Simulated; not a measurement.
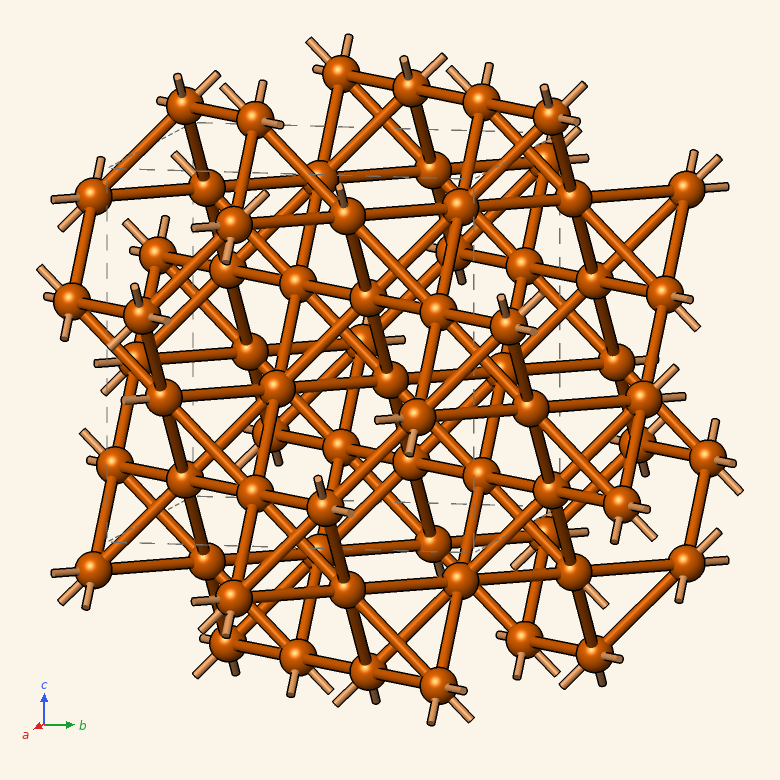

A cut-out of a periodic net derived from a crystal structure. Nodes are coloured by topological kind. Edges to nodes outside the piece are drawn as stubs.

Q: Describe the net.

A: A uninodal 6-connected, three-periodic net. It is the crs net, known from the B net of the cubic Laves phase and of pyrochlore.

Q: Give point symbol and coordination sequence.

A: 3^6.6^6.7^3, sequence 6, 18, 48, 78, 126, 182.

Where the net comes from. System NaAu₂ (space group Fd-3m, No. 227); source of the atomic positions: coordinates from a relaxation with DFT PBE+D3(BJ), scalar-relativistic, plane waves, PAW. Bonds are taken as Au–Au below 3.1 Å; Na is left out of the net, as the electropositive filling of the structure; no other contact counts. Atoms with one bond or none are removed and atoms with two bonds are replaced by edges, until no such atom is left. Au is a 6-connected node.

The PBE+D3(BJ) cell relaxation behind this (6 atoms in its input) took 42 s of wall time on one thread of Arm Neoverse V1, with a peak memory of 0.46 GiB. The host was shared with other jobs. The program was a development build.
